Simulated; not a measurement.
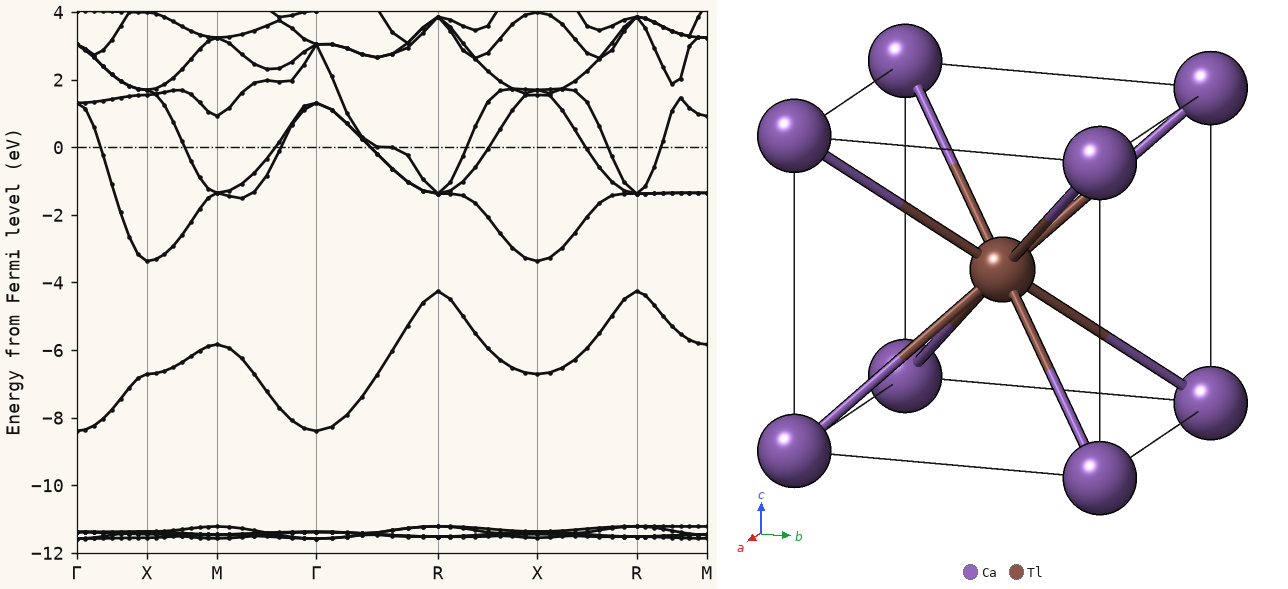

Write a caption that states what the plot shows.

Band structure of CaTl, space group Pm-3m, 2 atoms in the cell, beside the structure. DFT, PBE, all-electron PAW with datasets made for the crystal, scalar-relativistic, no spin polarisation, 10×10×10 k mesh. Energies are counted from the Fermi level. The path runs straight from each named point to the next.

A metal: 3 bands cross the Fermi level along this path. Bands cross the Fermi level on every line of the path. At R the nearest levels lie 1.37 eV below and 3.86 eV above the Fermi level.

Spin-orbit coupling is left out, which matters for Tl.

Time and hardware: the run behind this (2 atoms in its input) took 13 s of wall time on one thread (processor not recorded). The program was a development build.
